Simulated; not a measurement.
System: SnSeS, space group P3m1 (No. 156), 3 atoms in the cell.

```
Sn Se S
1.0
     3.76020    0.00000    0.00000
    -1.88010    3.25643    0.00000
     0.00000    0.00000    6.36403
Sn Se S
1 1 1
Direct
  0.33333 0.66667 0.00765
  0.00000 0.00000 0.75771
  0.66667 0.33333 0.23464
```

r2SCAN, built-in PAW, no spin polarisation, no spin-orbit coupling, 8×8×4 k mesh, 500 eV cutoff.

What will the band structure look like? The path is Γ–M–K–Γ–A–L–H–A|L–M|K–H.

The bands leave a gap. The gap along this path is 1.28 eV and indirect, from the valence-band top at A to the conduction-band bottom between L and M; the smallest direct gap is 1.75 eV, between L and M. At L the lowest conduction band lies only 0.01 eV higher. At Γ the top valence band lies only 0.04 eV lower. Two bands meet at the valence-band top at A: it is doubly degenerate (spin aside). The top valence band spans 1.2 eV and the lowest conduction band 1.6 eV. The direct gaps are 3.24 eV at K, 3.25 eV at H and 1.83 eV at M.

Spin-orbit coupling is left out, which matters for Sn and Se. The PAW data sets were made with another functional. LDA, GGA and most meta-GGA functionals understate gaps. The cell comes from a database of computed structures, and whether it is the stable form of this composition wasn't checked.

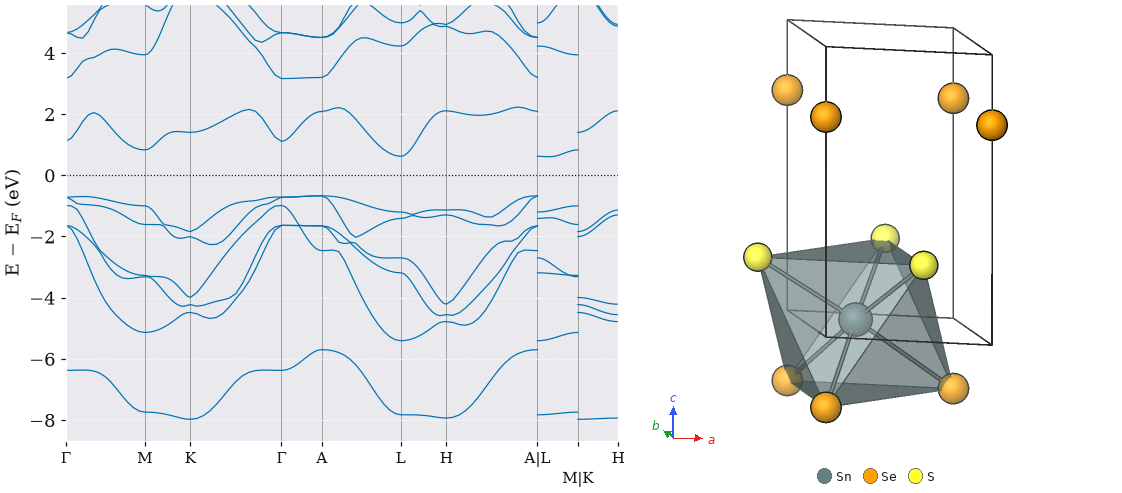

Band structure, beside the structure. Energies are counted from the Fermi level.

A run of the r2SCAN band structure behind this (3 atoms in its input) took 18 s (wall time) on one thread of Intel Xeon at 2.3 GHz, with a peak memory of 0.58 GiB. The command was `dft run input.yaml --threads 1 --pin off --max-ram 3584MiB --backend cpu --events-out ev --progress --plain --runs-dir out`. The host was shared, so the time is rough. The program was a development build.
